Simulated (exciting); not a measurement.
This input was run:

```xml
<input>
  <title>TlCl</title>
  <structure speciespath="./" tshift="false">
    <crystal scale="1">
      <basevect>7.245209961815 0.000000000000 0.000000000000</basevect>
      <basevect>0.000000000000 7.245209961815 0.000000000000</basevect>
      <basevect>0.000000000000 0.000000000000 7.245209961815</basevect>
    </crystal>
    <species speciesfile="Tl.xml" rmt="2.3">
      <atom coord="0.000000000000 0.000000000000 0.000000000000"/>
    </species>
    <species speciesfile="Cl.xml" rmt="1.9">
      <atom coord="0.500000000000 0.500000000000 0.500000000000"/>
    </species>
  </structure>
  <groundstate do="fromscratch" ngridk="7 7 7" rgkmax="7.5" gmaxvr="14" lmaxapw="10" lmaxmat="10" lmaxvr="8" xctype="GGA_PBE_SOL" stype="Fermi Dirac" swidth="0.00183747" nempty="10" ValenceRelativity="iora*" epsengy="1e-05" epspot="1e-05" maxscl="60" outputlevel="normal"/>
  <properties>
    <bandstructure>
      <plot1d>
        <path steps="80">
          <point coord="0 0 0" label="G"/>
          <point coord="0 0.5 0" label="X"/>
          <point coord="0.5 0.5 0" label="M"/>
          <point coord="0 0 0" label="G"/>
          <point coord="0.5 0.5 0.5" label="R"/>
          <point coord="0 0.5 0" label="X" breakafter="true"/>
          <point coord="0.5 0.5 0" label="M"/>
          <point coord="0.5 0.5 0.5" label="R"/>
        </path>
      </plot1d>
    </bandstructure>
    <dos nwdos="300" winddos="-0.6 0.5" inttype="tetra" ngrdos="100" nsmdos="1"/>
  </properties>
</input>
```

System: CsCl-type TlCl, space group Pm-3m, 2 atoms in the cell.

exciting sodium; PBEsol, all-electron LAPW+lo, shipped species files, valence relativity iora*, no spin polarisation, no spin-orbit coupling, 7×7×7 k mesh.

Predict the main features of the band structure and density of states. The path is Γ–X–M–Γ–R–X|M–R.

The material is gapped. The gap along this path is 1.94 eV and direct: both edges lie at X. The top valence level at X is a single band, not degenerate (spin aside). The top valence band spans 2.0 eV and the lowest conduction band 5.7 eV. The direct gaps are 4.45 eV at R, 5.86 eV at M and 9.17 eV at Γ.

Spin-orbit coupling is left out, which matters for Tl.

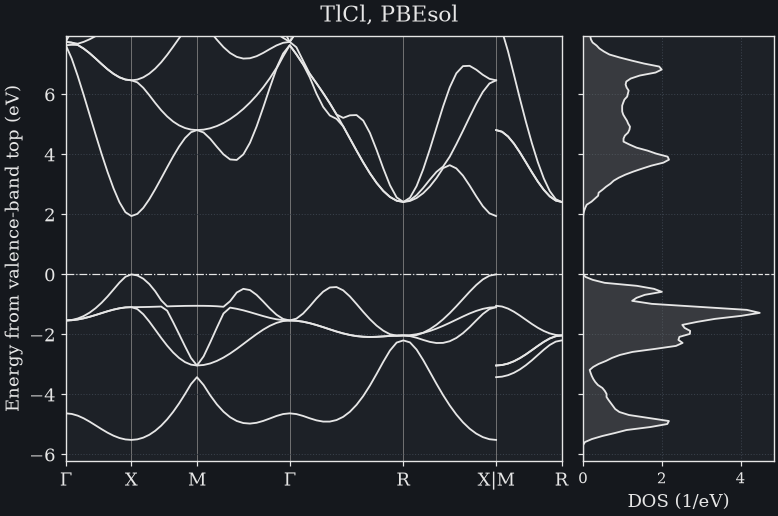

Band structure and density of states. Energies are counted from the top of the valence band.

Cost: the PBEsol band structure behind this (2 atoms in its input) needed 1.7 min (wall time) on one thread of Arm Neoverse V1. Command: `OMP_NUM_THREADS=1 exciting_smp`. The host was shared with other jobs.
